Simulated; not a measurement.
The structure in question:

```
C Sc Ir
1.0
     5.67266    0.00000    0.00000
     0.00000   12.40071    0.00000
    -1.50158    0.00000    5.47010
C Sc Ir
16 12 4
Direct
  0.91920 0.37090 0.08130
  0.08080 0.37090 0.91870
  0.58080 0.12910 0.91870
  0.41920 0.12910 0.08130
  0.91850 0.12810 0.58160
  0.08150 0.12810 0.41840
  0.58150 0.37190 0.41840
  0.41850 0.37190 0.58160
  0.41920 0.87090 0.08130
  0.58080 0.87090 0.91870
  0.08080 0.62910 0.91870
  0.91920 0.62910 0.08130
  0.41850 0.62810 0.58160
  0.58150 0.62810 0.41840
  0.08150 0.87190 0.41840
  0.91850 0.87190 0.58160
  0.00000 0.18953 0.00000
  0.50000 0.31047 0.00000
  0.00000 0.30846 0.50000
  0.50000 0.19154 0.50000
  0.76100 0.00000 0.23790
  0.23900 0.00000 0.76210
  0.50000 0.68953 0.00000
  0.00000 0.81047 0.00000
  0.50000 0.80846 0.50000
  0.00000 0.69154 0.50000
  0.26100 0.50000 0.23790
  0.73900 0.50000 0.76210
  0.27099 0.00000 0.27124
  0.72901 0.00000 0.72876
  0.77099 0.50000 0.27124
  0.22901 0.50000 0.72876
```

Describe the structure that this file defines.

Answer. The stoichiometry is Sc$_{3}$IrC$_{4}$. The lattice is base-centred monoclinic and the space group C2/m (No. 12). Counting shared atoms by their share gives 12 Sc, 4 Ir, 16 C, or 32 atoms. The C atoms are each bonded to five Sc, one C and one Ir (2.35 to 2.49 Å to Sc, 1.46 to 1.47 Å to C, 2.20 to 2.22 Å to Ir). Around each Ir lie four C in a distorted square planar arrangement at 2.20 to 2.22 Å. Sc takes three kinds of site: 4g with six C at 2.36 to 2.42 Å; 4h with six C at 2.35 to 2.43 Å; 4i with eight C at 2.43 to 2.49 Å. The bonds build a three-dimensional framework.

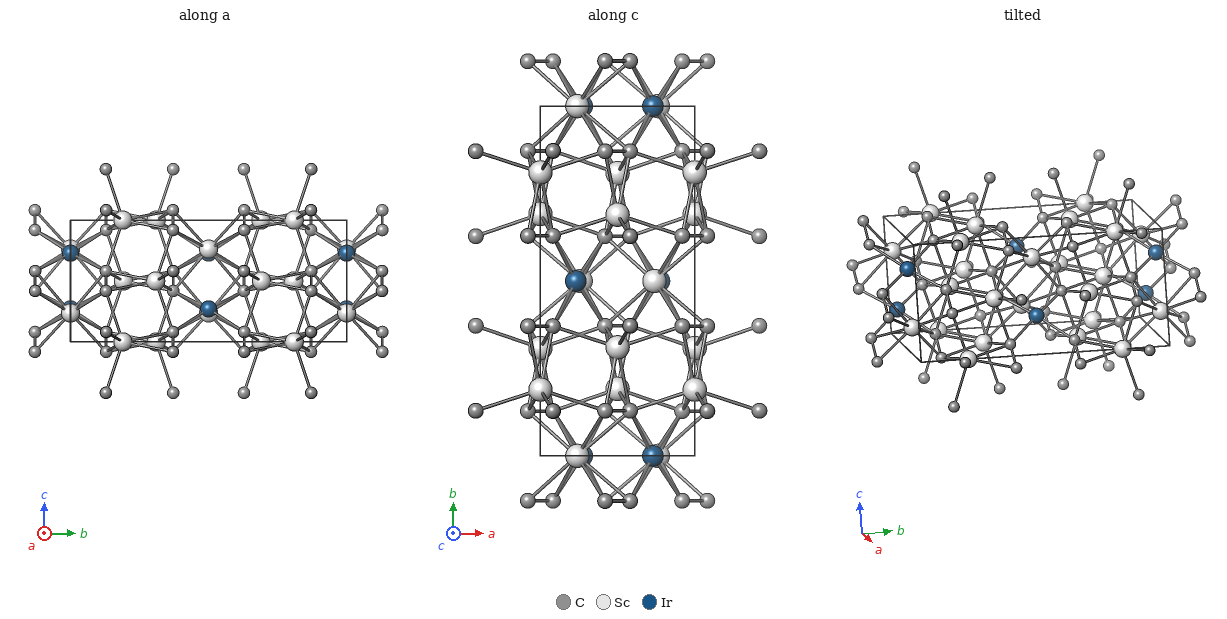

The crystal in a ball-and-stick representation, seen along the a axis, along the c axis and slightly off an axis. The conventional unit cell is outlined; an atom on or near a face, edge or corner is repeated at each equivalent position. Some atoms of the next cells are drawn as well.

About the cell: it is a structure as deposited in the Crystallography Open Database, scaled to 104.0 % of the listed volume, and it is unrelaxed. The program was used for an electronic-structure calculation on it.

At this level of theory the cell isn't at rest (stretched, at -7 GPa), so its distances can differ from those at equilibrium, the more so the softer the solid.

Time and hardware: the run behind this (16 atoms in its input) took 5.3 min on one thread (processor not recorded). The program was a development build.
